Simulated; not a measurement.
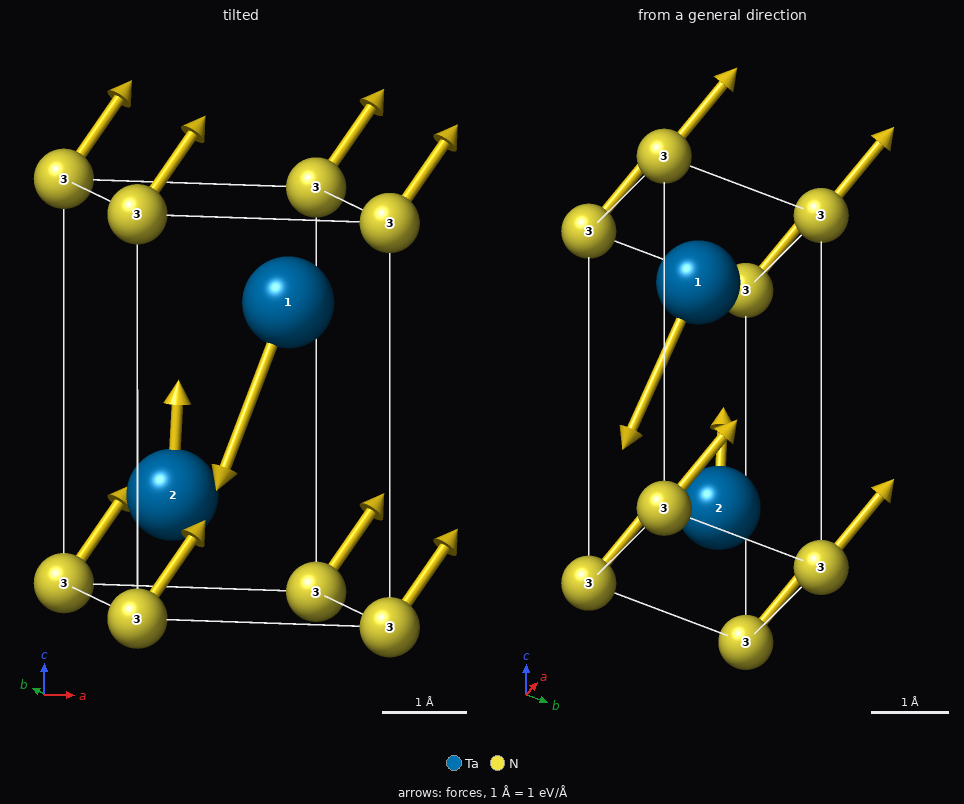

Shown here is a spheres-only view of the crystal, taken slightly off an axis and from a general direction. Atoms at the boundary of the simulation cell (the box) are drawn once for each face, edge or corner they touch. The arrows are the computed forces on the atoms.

System: Ta2N. Electronic-structure method: DFT PBE, scalar-relativistic, plane waves, PAW. Parameters: a cutoff energy of 420 eV, the zone sampled with 18×18×10 points, Gaussian smearing of 0.15 eV, no spin polarisation.

Do the forces show a relaxed structure?

Answer. No. The atoms still feel forces of up to about 1.9 eV/Å, far above a usual threshold of 0.01 to 0.03 eV/Å.

Which atom carries the strongest force?

Answer. Ta1, about 1.9 eV/Å.

List the mean force on each species.

Answer. Mean magnitudes: about Ta 1.4 eV/Å, N 1.2 eV/Å.

Source of the structure: a structure listed in the Materials Project. The cell was then strained or its atoms displaced on purpose. A calculation with the program used it as input.

The PBE single point behind this (3 atoms in its input) took 16 s of wall time on 2 threads of AMD EPYC 9R45 (Zen 5), with a peak memory of 1.5 GiB. The host was shared, so the time is rough. The program was a development build.
